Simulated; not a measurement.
## WS2: single-point calculation

WS2 (slab, 3 atoms in the cell), computed with DFT PBE+D3(BJ), scalar-relativistic, plane waves, PAW, PAW set soft_1, no spin polarisation.

The structure derives from an entry of the Crystallography Open Database. Figures and captions count atoms from 1; the log counts them from 0 in places.

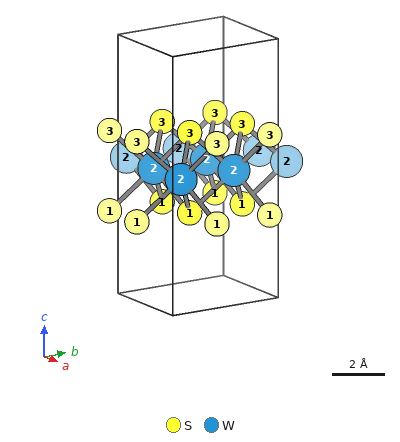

**Figure 1.** The input geometry (ball-and-stick view of the 2 × 2 repeat of the cell, with the vacuum cut short, seen slightly off an axis; neighbours outside the cell are drawn fainter; atoms are numbered from 1 in the order of the input). An atom can appear more than once, as a periodic image.

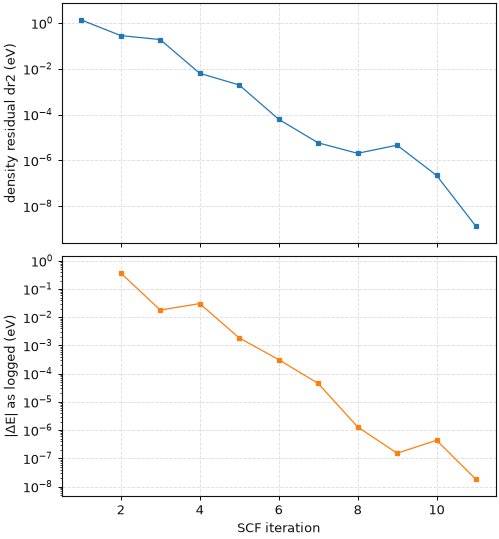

**Figure 2.** Convergence of the self-consistent field: density residual dr2 and size of the energy change against the SCF iteration. The residual comes down, with one marked jump up, by a factor of about 2.5, at step 9.

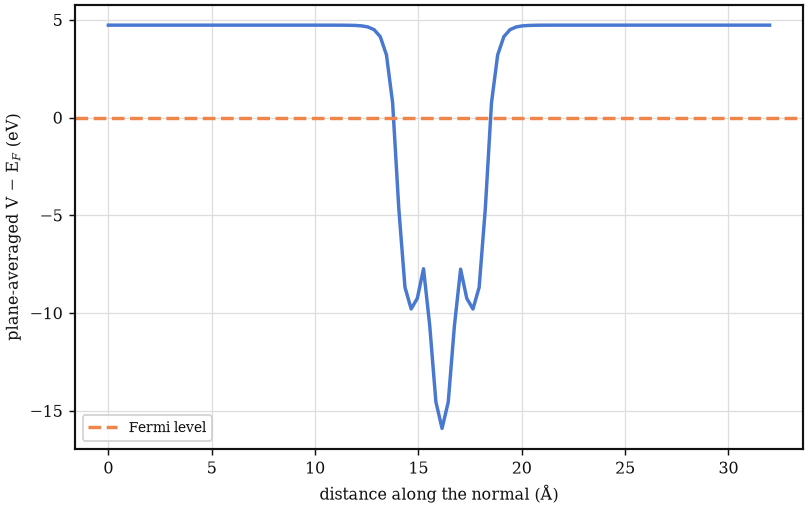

**Figure 3.** Plane average of the electrostatic potential energy of an electron across the cell, from the Fermi level. The vacuum level lies 4.73 eV above the Fermi level.

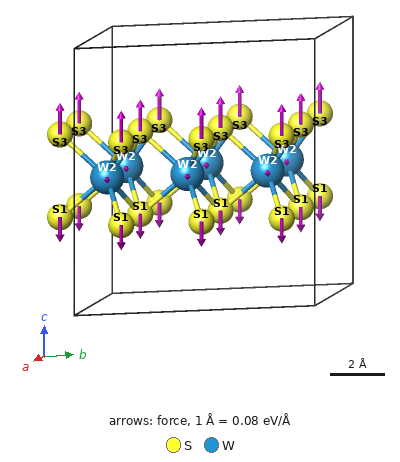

**Figure 4.** Forces on the atoms as pink arrows (ball-and-stick view of the 2 × 3 repeat of the cell, with the vacuum cut short, seen slightly off an axis; bonded neighbours outside the cell are drawn too; atoms are numbered from 1 in the order of the input). The largest act on S3 (0.10 eV/Å); S1 (0.08 eV/Å). The geometry is not a stationary point of this energy.

The input and output of the run follow.

The input:
```yaml
crystal:
  lattice:
    - [3.1571977713, 0.0, 0.0]
    - [-1.5785988857, 2.7342134748, 0.0]
    - [0.0, 0.0, 32.291087838]
  atoms:
    - { symbol: S, position: [0.3333333333, 0.6666666667, 0.4512939308] }
    - { symbol: W, position: [0.6666666667, 0.3333333333, 0.5000183653] }
    - { symbol: S, position: [0.3333333333, 0.6666666667, 0.5487060692] }
  periodic: [true, true, false]
basis:
  ecutwfc: 420
kpoints:
  mp_grid: { grid: [6, 6, 1] }
hamiltonian:
  xc: pbe
  pseudopotentials: { kind: paw, paw: { folder: soft_1 } }
  dispersion: d3bj
scf:
  occupations: { method: gaussian, width: 0.1 }
output:
  forces: true
  stress: true
  eigenvalues: true
```

Launched with:
```bash
dft run input.yaml --threads 1 --pin off --max-ram 3072MiB --backend cpu --events-out ev --progress --plain --runs-dir out
```

Log:
```
Warning: at least one further symmetry operation maps every atom of the structure, as the run holds it, onto an atom to within 2.45e-5 (fractional), and is not used: no operation is sought that the atoms, as the run holds them, miss by more than 2.00e-5, twice crystal.symmetry.tolerance (1.0e-5). The run uses 6 unitary operations. The run imposes no operation that its atoms and lattice do not hold. Figures that only the operations left out would make equal are not made equal, and some can differ by far more than the structure misses those operations by: interpolated phonon frequencies and what the tetrahedron methods give by atom among them (crystal.symmetry.tolerance lists what is known). If the more symmetric structure is meant (of a frozen-density pass: in the run whose state it reads), write the positions to more decimals or symmetrise them. If the atoms are displaced on purpose, the operation is rightly left out
Engine: dft, aarch64-unknown-linux-gnu
Pseudopotentials: kind: paw
Pseudopotential: S, paw, valence charge 6, recommended cutoff 420 eV (normal), [file]
Pseudopotential: W, paw, valence charge 14, recommended cutoff 420 eV (normal), [file]
Functional definition: PBE
  parameter kappa = 0.804
  parameter beta = 0.06672455060314922
  exchange = pbe_x(kappa = kappa, mu = beta*pi^2/3)
  correlation = pbe_c(beta = beta)
Crystal: 3 atoms, lattice volume = 278.751 Å³
Basis set: ecut = 420 eV, 5387 PW (Γ), exchange–correlation on 48×48×432 points (8 copies of the dense FFT grid, shifted against one another)
Bands: 17, of which v1, the nominal top of the filled ones, is band 13 counted from 1 (12 counted from 0)
Symmetry: 6 space group operations
Space group: P3m1 (ITA 156), of the structure as read, at distance tolerance 6.5e-5 Å
k-points: 7 of 36 (time reversal used)
Non-local potential: S, projectors of the file, l = 0: 2, l = 1: 2, l = 2: 1
Non-local potential: W, projectors of the file, l = 0: 3, l = 1: 2, l = 2: 2, l = 3: 1
PAW form: soft (Blöchl's): semilocal exchange-correlation on the pseudo side does not see the compensation charge
PAW one-centre angular grid: S, 110 points (default); XC on 64 Gauss nodes
PAW one-centre angular grid: W, 590 points (default); XC on 64 Gauss nodes
Initial density: superposition of atomic densities (neutral atoms: chi_scale 0, normalization atom)
Initial wavefunctions: pseudopotential atomic-orbital guess
Functional: x = pbe(κ = 0.804, μ = 0.2195149727645171), c = pbe(β = 0.06672455060314922)
SCF iter   1: F=—  HF=-12193.870399 eV  |F-HF|=—  |Δ(HF+E_count)|=         —  Δρ=2.06e-2  dr2=1.36e0  ethr=3.10e-3  ⟨swp⟩=17.1  Hψ=1328  notcnv=0
preconditioner: auto → Resta (q_TF=auto, 1.837 Å⁻¹)  ε∞=2.1  [insulator: Δε(μ)=1.912 eV  Ē_g=9.110 eV  σ=0.100 eV  W_gap=1.00  n_scr=18 (ndim 8)  ℏωp=9.4 eV  f_vac=0.775  D(μ)=0.00/eV (n_scr^D=0)  ε∞_Penn≈2.1  vacuum switching on, ρ_ref=6.0e-3 e/Å³]
SCF iter   2: F=—  HF=-12193.499341 eV  |F-HF|=—  |Δ(HF+E_count)|=   3.71e-1  Δρ=8.51e-3  dr2=2.82e-1  ethr=3.10e-3  ⟨swp⟩=4.0  Hψ=352  notcnv=0
SCF iter   3: F=—  HF=-12193.481366 eV  |F-HF|=—  |Δ(HF+E_count)|=   1.80e-2  Δρ=5.98e-3  dr2=1.89e-1  ethr=1.08e-3  ⟨swp⟩=4.0  Hψ=269  notcnv=0
SCF iter   4: F=—  HF=-12193.450860 eV  |F-HF|=—  |Δ(HF+E_count)|=   3.05e-2  Δρ=1.94e-3  dr2=6.37e-3  ethr=7.27e-4  ⟨swp⟩=2.9  Hψ=248  notcnv=0
SCF iter   5: F=—  HF=-12193.452720 eV  |F-HF|=—  |Δ(HF+E_count)|=   1.86e-3  Δρ=6.61e-4  dr2=1.97e-3  ethr=2.45e-5  ⟨swp⟩=3.6  Hψ=292  notcnv=0
SCF iter   6: F=—  HF=-12193.452404 eV  |F-HF|=—  |Δ(HF+E_count)|=   3.16e-4  Δρ=1.88e-4  dr2=6.29e-5  ethr=7.57e-6  ⟨swp⟩=3.0  Hψ=206  notcnv=0
SCF iter   7: F=—  HF=-12193.452358 eV  |F-HF|=—  |Δ(HF+E_count)|=   4.53e-5  Δρ=4.19e-5  dr2=5.85e-6  ethr=2.42e-7  ⟨swp⟩=3.6  Hψ=275  notcnv=0
SCF iter   8: F=—  HF=-12193.452357 eV  |F-HF|=—  |Δ(HF+E_count)|=   1.30e-6  Δρ=1.75e-5  dr2=2.04e-6  ethr=2.25e-8  ⟨swp⟩=4.0  Hψ=279  notcnv=0
SCF iter   9: F=—  HF=-12193.452357 eV  |F-HF|=—  |Δ(HF+E_count)|=   1.52e-7  Δρ=1.39e-5  dr2=4.62e-6  ethr=7.84e-9  ⟨swp⟩=3.4  Hψ=217  notcnv=0
SCF iter  10: F=—  HF=-12193.452357 eV  |F-HF|=—  |Δ(HF+E_count)|=   4.35e-7  Δρ=4.52e-6  dr2=2.21e-7  ethr=7.84e-9  ⟨swp⟩=2.3  Hψ=143  notcnv=0
SCF iter  11: F=-12193.452357 eV  HF=-12193.452357 eV  |F-HF|=8.08e-10  |Δ(HF+E_count)|=   1.78e-8  Δρ=7.63e-7  dr2=1.31e-9  ethr=3.85e-10  ⟨swp⟩=11.7  Hψ=792  notcnv=0
SCF 1 converged in 11 iterations: F = -12193.452357 eV  dr2 = 1.31e-9
  greatest PAW one-centre occupation: 0.999 electrons in one spin orbital (limit 2), on the W atom at site 1 (counted from 0), in its partial waves of l = 0
SCF converged after 11 iterations
Free energy (F): -12193.452357 eV
Harris-Foulkes:  -12193.452357 eV  (|F-HF|=8.08e-10)
Internal energy: -12193.452357 eV  (E = F + TS)
E sigma→0 (E₀):  -12193.452357 eV
Fermi energy:    -4.725703 eV
--- Per-component energies (eV) ---
  E_band       = -622.198697
  E_kinetic    = 634.534626
  E_local      = -48558.067755  (includes V_loc(G=0)·N_el)
  E_nonlocal   = 43.805493
  E_hartree    = 23918.149042
  E_xc         = -446.006998
  E_vxc        = -397.488117  (∫ρ·V_xc dr)
  E_paw        = -9794.715952  (= ΣΔE_a)
  E_vpaw       = -181.279826  (= ΣTr[D̂ρ^β])
  E_aug_tail   = 0.000155  (compensation charges beyond the density's cutoff)
  E_ewald      = 22009.780688
  E_disp       = -0.931655  (pairwise vdW)
  E_smearing   = -0.000000  (= −TS)
  E_closure    = -0.000000  (closes the sum)
  Σ components = -12193.452357   (vs F -12193.452357, Δ=0.00e0)
--- Forces (eV/Å), atoms counted from 1 ---
  atom   1  S     -0.00000000     0.00000000    -0.07681544
  atom   2  W      0.00000000    -0.00000000    -0.01959322
  atom   3  S     -0.00000000     0.00000000     0.09640030
  max |Σ_I F_I| component: 8.37e-6 eV/Å
--- 2D stress c σ (N/m, compression-positive) ---
        0.319615       0.000000       0.000000
        0.000000       0.319615       0.000000
        0.000000       0.000000       0.000000
  P = ½ c Tr σ = 0.3196 N/m
--- Band table (eV; the first three rows and the last of 7) ---
  k-point 0: bands = ["-79.6285", "-43.9005", "-43.7176", "-43.7176", "-20.5406", "-18.8882", "-12.1231", "-8.5182", "-8.5182", "-7.8771", "-7.2643", "-7.2643", "-5.8105", "-2.7369", "-2.7369", "-2.5955", "-2.5955"]
  k-point 1: bands = ["-79.6238", "-43.8837", "-43.8102", "-43.7391", "-20.0859", "-18.7205", "-11.6022", "-9.5255", "-8.9010", "-8.0831", "-7.8809", "-7.1071", "-6.1047", "-3.3279", "-2.9256", "-2.8263", "-2.0216"]
  k-point 2: bands = ["-79.6144", "-43.9912", "-43.8497", "-43.7819", "-19.0169", "-18.3367", "-11.5184", "-10.2566", "-10.2099", "-8.7558", "-7.6535", "-7.2441", "-6.9288", "-3.0901", "-3.0558", "-2.0028", "-1.1508"]
  k-point 6: bands = ["-79.6073", "-43.9884", "-43.9528", "-43.8242", "-18.0078", "-17.9362", "-11.5321", "-11.1032", "-10.2269", "-9.5892", "-8.9781", "-8.1122", "-5.6853", "-3.7661", "-2.3759", "-1.5891", "-0.0156"]
```

Results in brief:

| quantity | value |
| --- | --- |
| outcome | converged |
| electrons treated | 26 |
| free energy | −12193.4524 eV |
| vacuum level above the Fermi level, top face | 4.73 eV |
| vacuum level above the Fermi level, bottom face | 4.73 eV |
| Fermi energy | −4.726 eV |
| gap on the k-point mesh | 1.92 eV |
| vacuum level above the Fermi level (upper face) | 4.73 eV |
| largest force (length of the vector) | 0.096 eV/Å |
| hardware | 1 thread of Arm Neoverse V1, 24 GiB of memory available, shared host |
| wall time | 4.5 s |
| peak memory | 0.38 GiB |

Spin–orbit coupling is left out, which matters for W.
